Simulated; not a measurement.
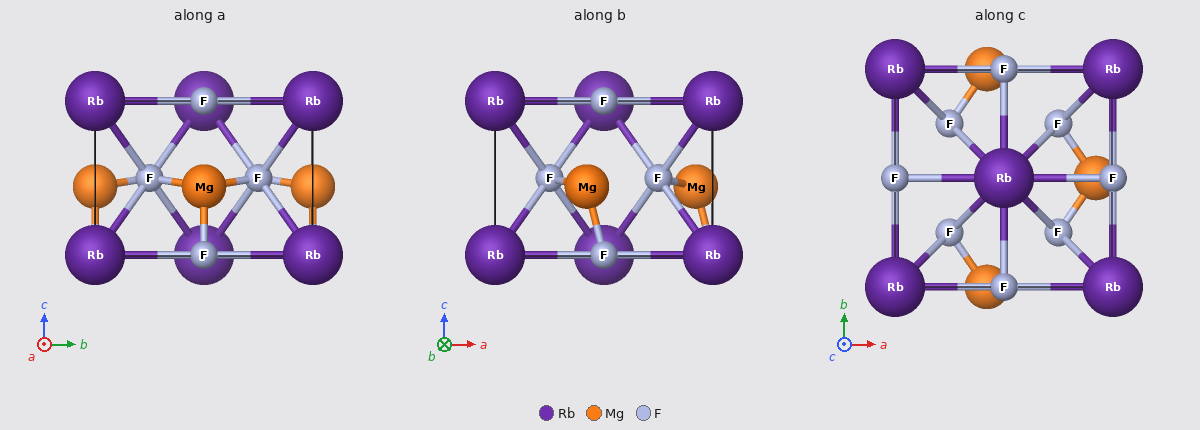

Shown here is a ball-and-stick view of the crystal, taken along the a axis, along the b axis and along the c axis. The conventional unit cell is outlined; an atom on or near a face, edge or corner is repeated at each equivalent position.

The cell is given by a = 5.737 Å, b = 5.737 Å, c = 4.057 Å, α = 90.00°, β = 90.00°, γ = 90.00°.

Pairs joined by sticks: F–Mg up to 2.21 Å, F–Rb up to 3.60 Å (cut-off distances).

The composition is RbMgF3.

Give the crystal system and centring.

Base-centred monoclinic.

Space group?

Cm (No. 8), with Rb on 2a, Mg on 2a, F on 4b and F on 2a.

The structure comes from a structure listed in the Materials Project. The cell was then strained or its atoms displaced on purpose. A calculation with the program used it as input.

At this level of theory the cell isn't at rest (compressed, at 8 GPa and force components up to 2.7 eV/Å), so its distances can differ from those at equilibrium, the more so the softer the solid.

Run time: the r2SCAN single point behind this (5 atoms in its input) took 3.9 s of wall time on one thread (processor not recorded). Command: `dft run input.yaml --threads 1 --pin off --max-ram 1536MiB --backend cpu --events-out ev --progress --plain --runs-dir out`. The program was a development build.
